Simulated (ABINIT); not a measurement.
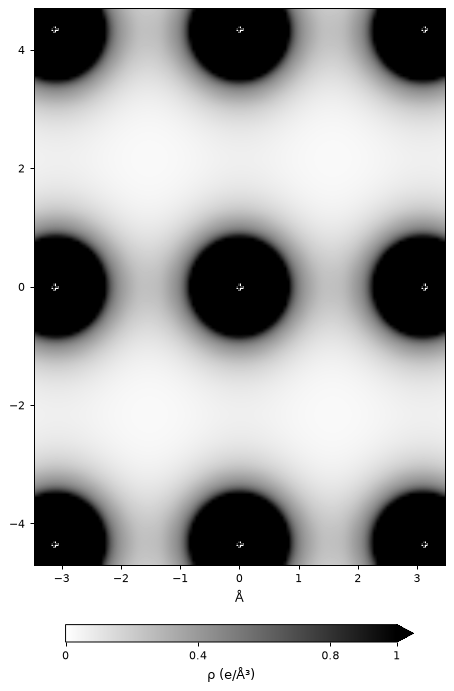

The valence charge density (pseudo) on a plane through atoms (crosses mark nuclei in the plane).

Method: Kohn-Sham DFT of a periodic cell, PBE, JTH PAW PBE v2.0 (ABINIT).

Candidates:
A. SrMoO$_{3}$, a = 4.08 Å, b = 4.08 Å, c = 4.08 Å, α = 90.00°, β = 90.00°, γ = 90.00°. Space group Pm-3m; a structure from a database of computed crystals, not necessarily the ambient phase; computed pressure about −10 GPa in this cell.
B. Sb, a = 3.12 Å, b = 4.35 Å, c = 4.41 Å, α = 90.00°, β = 90.51°, γ = 90.00°. Space group P2₁/m; a structure from a database of computed crystals, not necessarily the ambient phase.

Which system is this?

Candidate B: Sb on the (001) plane of the conventional cell, which holds Sb. Sb–Sb (3.12 Å): the density is about 0.25 e/Å³ at the midpoint.

Time and hardware: two timed runs behind this (PBE single point; inputs of 2 to 5 atoms) needed 72 s of wall time each, on one thread of Intel Xeon at 2.7 GHz. Launch command: `abinit run.abi > log 2>&1`. The hosts were shared with other jobs, which can slow a run.
